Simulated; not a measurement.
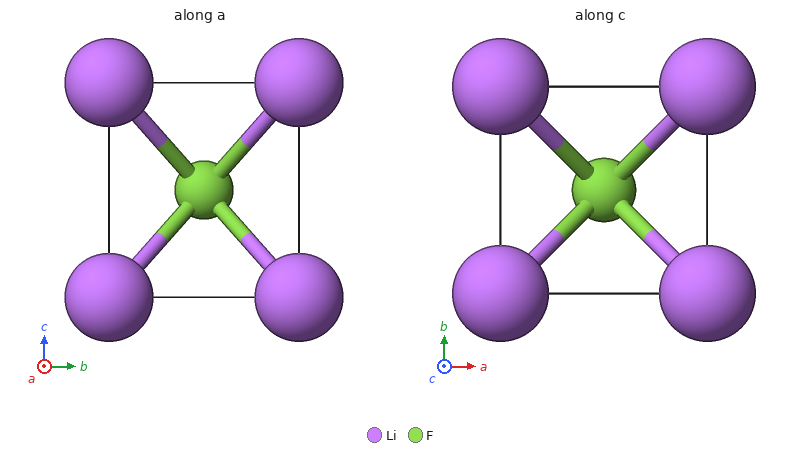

The structure above is drawn in ball-and-stick style and viewed along the a axis and along the c axis. Lines trace the edges of the conventional unit cell.

LiF, space group P4/mmm (No. 123), a = 2.35 Å, b = 2.35 Å, c = 2.66 Å, α = 90.00°, β = 90.00°, γ = 90.00°.

Theory: DFT PBE, scalar-relativistic, plane waves, PAW. Numerical settings: a kinetic-energy cutoff of 420 eV, the zone sampled with 10×10×10 points, Gaussian smearing of 0.05 eV, no spin polarisation.

Is it conducting or gapped at this level?

Answer. An insulator at this level, with a gap of 7.97 eV on the k-mesh (the true edges may lie between mesh points, so the gap can be somewhat smaller).

Under what pressure is the structure?

Answer. The computed pressure is 12.9 GPa (compressed: it would expand). The stress isn't hydrostatic: its largest component is 27.1 GPa in size.

Origin of the cell: a structure listed in the Materials Project. The cell was then strained or its atoms displaced on purpose. It went into a calculation with the program.

At this level of theory the cell isn't at rest (compressed, at 13 GPa), so its distances can differ from those at equilibrium, the more so the softer the solid.

Run time: the PBE single point behind this (2 atoms in its input) needed 0.98 s of wall time on one thread (processor not recorded). Launch command: `dft run input.yaml --threads 1 --pin off --max-ram 1228MiB --backend cpu --events-out ev --progress --plain --runs-dir out`. The program was a development build.
